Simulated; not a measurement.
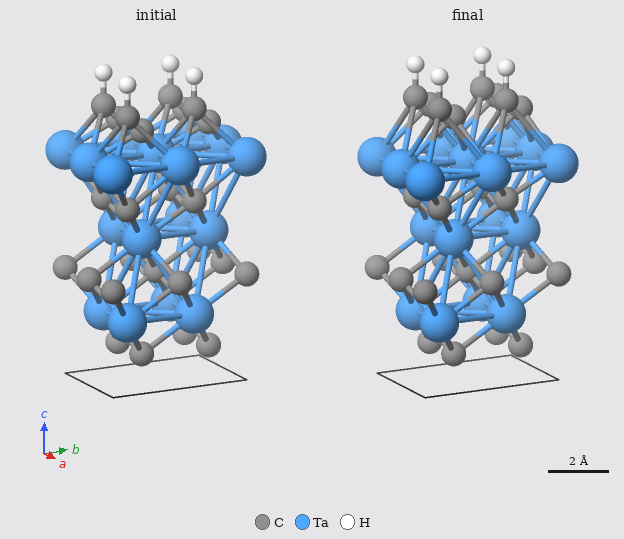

The structure of a slab of composition Ta3HC5 (cut from the Fm-3m phase) before (left) and after (right) a constrained relaxation, at one scale.

Style: ball-and-stick. Shown: the 2 × 2 repeat of the cell, outlined in the plane, without the vacuum, slightly off an axis.

Case: CH put at a hollow C-Ta site. The slab is the (1 1 1) face of TaC with CH on it. 3 atoms are held fixed.

Computed with DFT PBEsol, scalar-relativistic, plane waves, PAW. Set-up: plane-wave cutoff 420 eV; k-point mesh 9 × 9 × 1; occupations gaussian; smearing width 0.1 eV; no spin polarisation; dipole correction; atoms relaxed in a fixed cell; force threshold 0.03 eV/Å; at most 70 steps.

Summarise the run.

Answer. The largest move is that of a C atom, 0.47 Å along the normal (+c). Largest moves by element: C 0.47 Å, H 0.28 Å, Ta 0.23 Å. The lattice vectors keep their values. Near-neighbour distances that change, for instance: C–Ta 2.069 → 2.483 Å, C–Ta 2.470 → 2.833 Å, Ta–Ta 3.208 → 3.023 Å, C–Ta 2.307 → 2.140 Å. Bond angles that change, for instance: Ta–C–Ta 98.7° → 78.4°, Ta–C–Ta 78.9° → 67.3°, Ta–C–Ta 85.7° → 94.3°. The energy falls by 1.533 eV per cell of the calculation in 9 accepted moves (10 points after the start). Largest force component left free by the constraints: 5 eV/Å at the start, 0.012 eV/Å at the end. The line search rejected the trial step at point 7 of the run, counted from 0. Cost: 64 s on 2 threads of Arm Neoverse V2, with other jobs on the host, peak memory 0.49 GiB.

Limits of the set-up: the periodic images lie only 3.1 Å apart, so the values are limited by the cell's size.
